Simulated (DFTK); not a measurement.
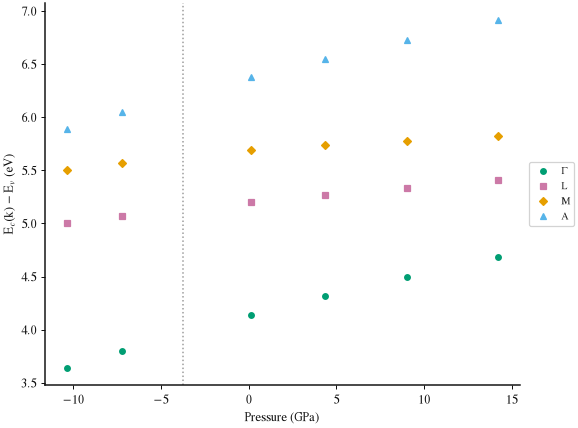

Lowest conduction level at each named k point, counted from the valence-band top at Γ. One run is left out (dotted line).

System: wurtzite AlN, space group P6_3mc (No. 186), 4 atoms in the cell. The cell is scaled at fixed shape and fractional positions. At 10.45 Å³/atom, a = 3.113 Å, c = 4.981 Å (hexagonal axes). Computed with DFTK: PBEsol, dojo.nc.sr.pbesol.v0_4_1.standard.upf (PBEsol), no spin polarisation, no spin-orbit coupling, 10×10×6 k mesh, 1143 eV cutoff, Fermi-Dirac smearing of 0.05 eV.

```csv
pressure,Γ (eV),L (eV),M (eV),A (eV),volume (Å³/atom)
−10.4 GPa,3.64,5.00,5.50,5.89,11.08
−7.2 GPa,3.80,5.07,5.57,6.05,10.87
0.1 GPa,4.14,5.20,5.69,6.38,10.45
4.4 GPa,4.31,5.27,5.74,6.55,10.24
9.1 GPa,4.50,5.34,5.78,6.73,10.03
14.2 GPa,4.69,5.41,5.82,6.91,9.82
```

### Estimate the values at −3.7 GPa.

Fits through the other points give 3.96 eV at Γ, 5.13 eV at L, 5.63 eV at M and 6.21 eV at A (parabolas). The run itself gives 3.96, 5.13, 5.63 and 6.21 eV, within 0.01 eV of the estimates.

LDA, GGA and most meta-GGA functionals understate gaps.

Time and hardware: 7 timed runs behind this (PBEsol single point; inputs of 4 atoms) needed 3.6 to 4.2 min of wall time each (median 3.9 min), on one thread of Intel Xeon Platinum 8259CL (Skylake/Cascade Lake). Launch command: `julia --threads=1 run.jl`. The hosts were shared with other jobs, which can slow a run.
